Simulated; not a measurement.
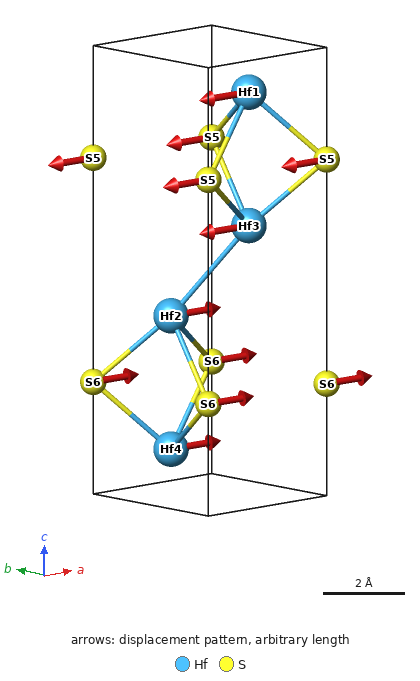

The lowest optical mode of crystalline Hf₂S, space group P6₃/mmc (No. 194), at the zone centre. Displacements are drawn as red arrows; their common scale and sign are arbitrary. A ball-and-stick model of the cell of the calculation, seen from a free direction.

All numbers below come from DFT PBEsol, scalar-relativistic, plane waves, PAW.

Input
```yaml
crystal:
  lattice:
    - [3.3402096469, 0.0, 0.0]
    - [-1.6701048235, 2.8927064082, 0.0]
    - [0.0, 0.0, 11.7088666453]
  atoms:
    - { symbol: Hf, position: [0.6666666667, 0.3333333333, 0.8987187409] }
    - { symbol: Hf, position: [0.3333333333, 0.6666666667, 0.3987187409] }
    - { symbol: Hf, position: [0.6666666667, 0.3333333333, 0.6012812591] }
    - { symbol: Hf, position: [0.3333333333, 0.6666666667, 0.1012812591] }
    - { symbol: S, position: [0.0, 0.0, 0.75] }
    - { symbol: S, position: [0.0, 0.0, 0.25] }
basis:
  ecutwfc: 420
kpoints:
  mp_grid: { grid: [12, 12, 4] }
hamiltonian:
  xc: pbesol
scf:
  occupations: { method: fermi_dirac, width: 0.15 }
output:
  eigenvalues: true
phonons:
  method: dfpt
  eigenvectors: true
```

Launched with:
```bash
dft run input.yaml --threads 2 --pin off --max-ram 6144MiB --backend cpu --events-out ev --progress --plain --runs-dir out
```

The frequencies depend somewhat on the k-mesh and the smearing.

**Is the structure stable against all modes at this point?**

Yes: this softest mode has a real frequency, and so have all others here. That speaks for this wave vector alone: the rest of the zone isn't judged here. This is the E₂g mode (doubly degenerate; one member of the set is drawn) at 2.20 THz, the lowest optical level, Raman-active by symmetry. All motion is along a; atoms of one kind move against one another, with no net shift of any sublattice; the kinetic energy is shared as Hf 92 %, S 8 %.

A run of the PBEsol phonon calculation behind this needed 6.2 min (wall time) on 2 threads of Intel Xeon Platinum 8259CL (Skylake/Cascade Lake), with a peak memory of 3.9 GiB. The host was shared, so the time is rough. The program was a development build.
